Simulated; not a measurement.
# What a change does: single-point calculation on HfO2

System: HfO2 (I4mm, 3 atoms in the cell).
Method of the first run: DFT PBEsol, scalar-relativistic, plane waves, PAW, no spin polarisation.

The structure derives from an entry of the Crystallography Open Database. Text and figures count atoms from 1; the logs count them from 0 in places.

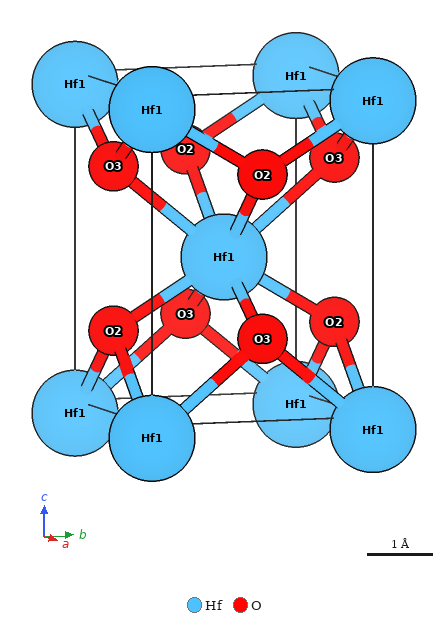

The structure as given in the input (ball-and-stick view of the cell 2 times as large as that of the calculation, set on its symmetry axes, seen slightly off an axis; atoms are numbered from 1 in the order of the input). Near neighbours in the crystal (not all of them lie inside the picture): Hf has 8 O at 2.11 to 2.34 Å; O has 4 Hf at 2.11 to 2.34 Å.

The input, the first run:
```yaml
crystal:
  lattice:
    - [0.0, 2.5575, 2.5575]
    - [2.5575, 0.0, 2.5575]
    - [2.5575, 2.5575, 0.0]
  atoms:
    - { symbol: Hf, position: [0.0391006843, -0.0391006843, -0.0391006843] }
    - { symbol: O, position: [0.25, 0.25, 0.25] }
    - { symbol: O, position: [0.75, 0.75, 0.75] }
basis:
  ecutwfc: 350.0
kpoints:
  mp_grid: { grid: [8, 8, 8] }
hamiltonian:
  xc: pbesol
scf:
  occupations: { method: gaussian, width: 0.05 }
output:
  forces: true
  stress: true
  eigenvalues: true
```

Launched with:
```bash
dft run input.yaml --threads 1 --pin off --max-ram 2560MiB --backend cpu --events-out ev --progress --plain --runs-dir out
```

Hardware: 1 thread of AMD EPYC (Zen 3), 189 GiB of memory available, shared host.

Output, shortened to warnings, some set-up lines, iterations and results (the first run):
```
Warning: basis.ecutwfc = 350 eV is below the records' recommended 420 eV, and the density's cutoff is lower with it unless basis.ecutrho_ratio is high enough to keep the records' density cutoff: compare with a run at a higher cutoff
Basis set: ecut = 350 eV, 531 PW (Γ), exchange–correlation on 48×48×48 points (8 copies of the dense FFT grid, shifted against one another)
Symmetry: 8 space group operations
k-points: 59 of 512 (time reversal used)
Initial density: superposition of atomic densities (neutral atoms: chi_scale 0, normalization atom), corrected by the library's trained network
[...]
SCF iter   1: F=—  HF=-16724.770215 eV  |F-HF|=—  |Δ(HF+E_count)|=         —  Δρ=2.07e-2  dr2=1.00e-1  ethr=1.77e-3  ⟨swp⟩=4.1  Hψ=4896  notcnv=0
SCF iter   2: F=—  HF=-16724.756978 eV  |F-HF|=—  |Δ(HF+E_count)|=   1.32e-2  Δρ=1.25e-2  dr2=4.55e-2  ethr=2.63e-4  ⟨swp⟩=2.0  Hψ=2968  notcnv=0
SCF iter   3: F=—  HF=-16724.745351 eV  |F-HF|=—  |Δ(HF+E_count)|=   1.16e-2  Δρ=2.29e-3  dr2=3.34e-4  ethr=1.20e-4  ⟨swp⟩=2.0  Hψ=2379  notcnv=0
SCF iter   4: F=—  HF=-16724.745838 eV  |F-HF|=—  |Δ(HF+E_count)|=   4.87e-4  Δρ=8.27e-4  dr2=4.05e-5  ethr=8.79e-7  ⟨swp⟩=2.0  Hψ=2288  notcnv=0
SCF iter   5: F=—  HF=-16724.745947 eV  |F-HF|=—  |Δ(HF+E_count)|=   1.09e-4  Δρ=1.52e-4  dr2=1.86e-6  ethr=1.07e-7  ⟨swp⟩=2.0  Hψ=2375  notcnv=0
SCF iter   6: F=-16724.745951 eV  HF=-16724.745951 eV  |F-HF|=6.45e-9  |Δ(HF+E_count)|=   4.08e-6  Δρ=1.72e-5  dr2=5.52e-8  ethr=2.63e-10  ⟨swp⟩=3.2  Hψ=6029  notcnv=0
SCF 1 converged in 6 iterations: F = -16724.745951 eV  dr2 = 5.52e-8
SCF converged after 6 iterations
Free energy (F): -16724.745951 eV
Harris-Foulkes:  -16724.745951 eV  (|F-HF|=6.45e-9)
Internal energy: -16724.745951 eV  (E = F + TS)
E sigma→0 (E₀):  -16724.745951 eV
Fermi energy:    17.256095 eV
--- Per-component energies (eV) ---
  E_band       = 27.311299
  E_kinetic    = 771.611215
  E_local      = -5839.453317  (includes V_loc(G=0)·N_el)
  E_nonlocal   = -1142.743426
  E_hartree    = 2669.411413
  E_xc         = -443.538260
  E_vxc        = -453.242822  (∫ρ·V_xc dr)
  E_paw        = -7110.302123  (= ΣΔE_a)
  E_vpaw       = 1352.309451  (= ΣTr[D̂ρ^β])
  E_aug_tail   = 0.007313  (compensation charges beyond the density's cutoff)
  E_ewald      = -5631.060434
  E_core_change = 1.321667  (= ΣΔE_core)
  E_smearing   = -0.000000  (= −TS)
  E_closure    = 0.000000  (closes the sum)
  Σ components = -16724.745951   (vs F -16724.745951, Δ=0.00e0)
--- Forces (eV/Å), atoms counted from 1 ---
  atom   1  Hf     0.96480821     0.00000000     0.00000000
  atom   2  O     -0.48199699     0.00000000    -0.00000000
  atom   3  O     -0.48199699     0.00000000     0.00000000
  max |Σ_I F_I| component: 8.14e-4 eV/Å
--- Stress (GPa, compression-positive) ---
       -6.277826       0.000000      -0.000000
        0.000000      -6.792914       0.000000
        0.000000       0.000000      -6.792914
  P = ⅓ Tr σ = -6.6212 GPa (-66.212 kbar)
```

The second run used a changed input.

The two runs side by side:

| quantity | the first run | the second run |
| --- | --- | --- |
| outcome | converged | converged |
| free energy per atom (eV) | −5574.9153 | −5574.9417 |
| gap on the mesh (eV) | 3.62 | 3.57 |
| pressure (GPa) | −6.62 | −11.01 |
| largest force (eV/Å) | 0.965 | 0.078 |
| SCF iterations | 6 | 6 |
| irreducible k-points | 59 | 59 |
| plane waves at Γ | 531 | 531 |
| wall time (shared host) | 6.5 s | 6.9 s |

Which change of the input explains these differences?

The change (lines with − go, lines with + come):
```diff
-    - { symbol: Hf, position: [0.0391006843, -0.0391006843, -0.0391006843] }
+    - { symbol: Hf, position: [-0.0048875855, 0.0048875855, 0.0048875855] }
```

With the same functional and potentials, the second run lies 26.3 meV per atom lower. The gap on the mesh goes from 3.62 to 3.57 eV. The pressure goes from −6.62 to −11.01 GPa. The largest force goes from 0.965 to 0.078 eV/Å. The number of SCF iterations is the same.

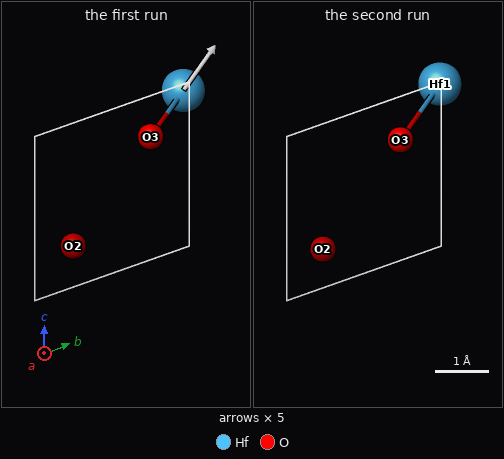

The two input geometries at one scale (ball-and-stick view of the cell of the calculation, along the a axis). The white arrows on the first give the shifts of the atoms relative to the cell, magnified 5 times. The atom that moves furthest is Hf1 (0.23 Å). O stays in place. The cell stays as it was. Among the contacts that change: Hf1–O2 2.336 → 2.201 Å.

Output, shortened to warnings, some set-up lines, iterations and results (the second run):
```
Warning: basis.ecutwfc = 350 eV is below the records' recommended 420 eV, and the density's cutoff is lower with it unless basis.ecutrho_ratio is high enough to keep the records' density cutoff: compare with a run at a higher cutoff
Basis set: ecut = 350 eV, 531 PW (Γ), exchange–correlation on 48×48×48 points (8 copies of the dense FFT grid, shifted against one another)
Symmetry: 8 space group operations
k-points: 59 of 512 (time reversal used)
Initial density: superposition of atomic densities (neutral atoms: chi_scale 0, normalization atom), corrected by the library's trained network
[...]
SCF iter   1: F=—  HF=-16724.848089 eV  |F-HF|=—  |Δ(HF+E_count)|=         —  Δρ=2.05e-2  dr2=9.58e-2  ethr=1.77e-3  ⟨swp⟩=3.9  Hψ=4878  notcnv=0
SCF iter   2: F=—  HF=-16724.835356 eV  |F-HF|=—  |Δ(HF+E_count)|=   1.27e-2  Δρ=1.21e-2  dr2=4.33e-2  ethr=2.52e-4  ⟨swp⟩=2.0  Hψ=2950  notcnv=0
SCF iter   3: F=—  HF=-16724.824380 eV  |F-HF|=—  |Δ(HF+E_count)|=   1.10e-2  Δρ=2.32e-3  dr2=3.35e-4  ethr=1.14e-4  ⟨swp⟩=2.0  Hψ=2373  notcnv=0
SCF iter   4: F=—  HF=-16724.824900 eV  |F-HF|=—  |Δ(HF+E_count)|=   5.20e-4  Δρ=8.35e-4  dr2=3.85e-5  ethr=8.82e-7  ⟨swp⟩=2.0  Hψ=2281  notcnv=0
SCF iter   5: F=—  HF=-16724.824983 eV  |F-HF|=—  |Δ(HF+E_count)|=   8.25e-5  Δρ=1.77e-4  dr2=2.29e-6  ethr=1.01e-7  ⟨swp⟩=2.0  Hψ=2387  notcnv=0
SCF iter   6: F=-16724.824988 eV  HF=-16724.824988 eV  |F-HF|=1.21e-8  |Δ(HF+E_count)|=   5.49e-6  Δρ=9.18e-6  dr2=9.67e-9  ethr=2.63e-10  ⟨swp⟩=3.2  Hψ=6004  notcnv=0
SCF 1 converged in 6 iterations: F = -16724.824988 eV  dr2 = 9.67e-9
SCF converged after 6 iterations
Free energy (F): -16724.824988 eV
Harris-Foulkes:  -16724.824988 eV  (|F-HF|=1.21e-8)
Internal energy: -16724.824988 eV  (E = F + TS)
E sigma→0 (E₀):  -16724.824988 eV
Fermi energy:    17.177298 eV
--- Per-component energies (eV) ---
  E_band       = 26.574727
  E_kinetic    = 770.177166
  E_local      = -5815.505645  (includes V_loc(G=0)·N_el)
  E_nonlocal   = -1143.206721
  E_hartree    = 2657.256765
  E_xc         = -443.221261
  E_vxc        = -452.835289  (∫ρ·V_xc dr)
  E_paw        = -7109.722829  (= ΣΔE_a)
  E_vpaw       = 1353.423824  (= ΣTr[D̂ρ^β])
  E_aug_tail   = 0.007299  (compensation charges beyond the density's cutoff)
  E_ewald      = -5641.931429
  E_core_change = 1.321667  (= ΣΔE_core)
  E_smearing   = -0.000000  (= −TS)
  E_closure    = -0.000000  (closes the sum)
  Σ components = -16724.824988   (vs F -16724.824988, Δ=0.00e0)
--- Forces (eV/Å), atoms counted from 1 ---
  atom   1  Hf    -0.07782152    -0.00000000    -0.00000000
  atom   2  O      0.03881976    -0.00000000    -0.00000000
  atom   3  O      0.03881976    -0.00000000     0.00000000
  max |Σ_I F_I| component: 1.82e-4 eV/Å
--- Stress (GPa, compression-positive) ---
      -10.999337       0.000000      -0.000000
        0.000000     -11.014833      -0.000000
        0.000000      -0.000000     -11.014833
  P = ⅓ Tr σ = -11.0097 GPa (-110.097 kbar)
```

For both runs: Warnings: the cutoff is below the recommended one. Spin–orbit coupling is left out, which matters for Hf.
